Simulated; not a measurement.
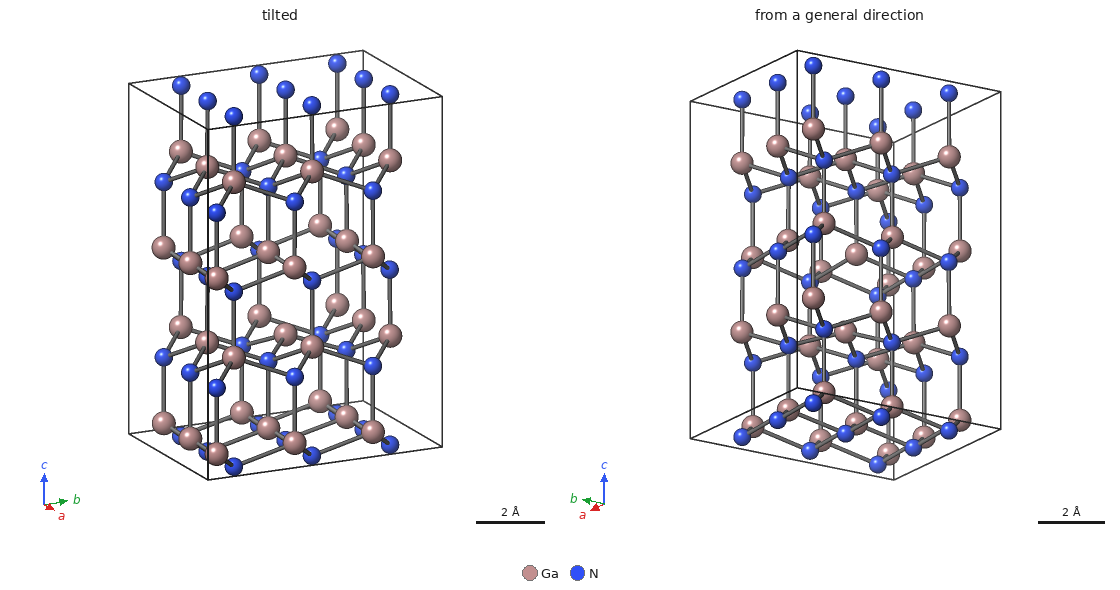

Ball-and-stick representation of a periodic structure, projected slightly off an axis and from a general direction. Lines trace the edges of the supercell. The host is GaN, in a cell of 72 sites, and the cell carries a charge of +1.

What imperfection does the supercell contain?

Answer. A nitrogen vacancy. Around the empty site lie four Ga at about 2.0 to 2.1 Å.

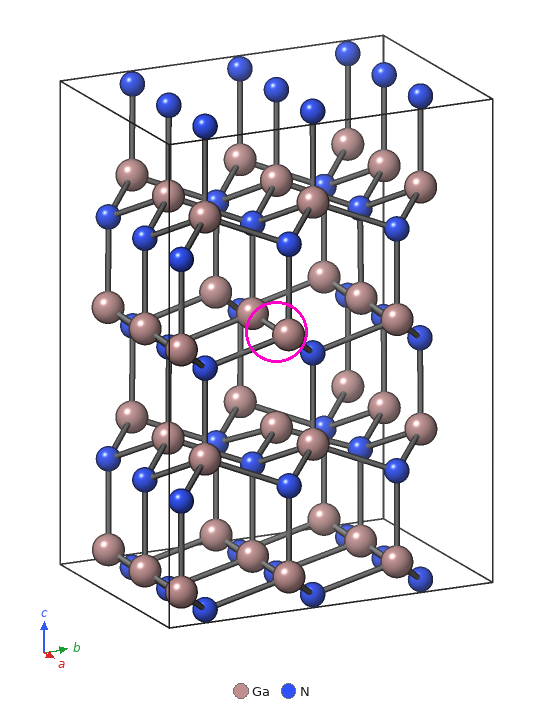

The same cell with a ring at the defect's site.

The atoms were relaxed in the host's cell with the program, DFT PBE, scalar-relativistic, plane waves, PAW.

The PBE relaxation behind this took 55 s of wall time on 4 threads of Intel Xeon at 2.5 GHz (Skylake/Cascade Lake). Shared machine; development build.
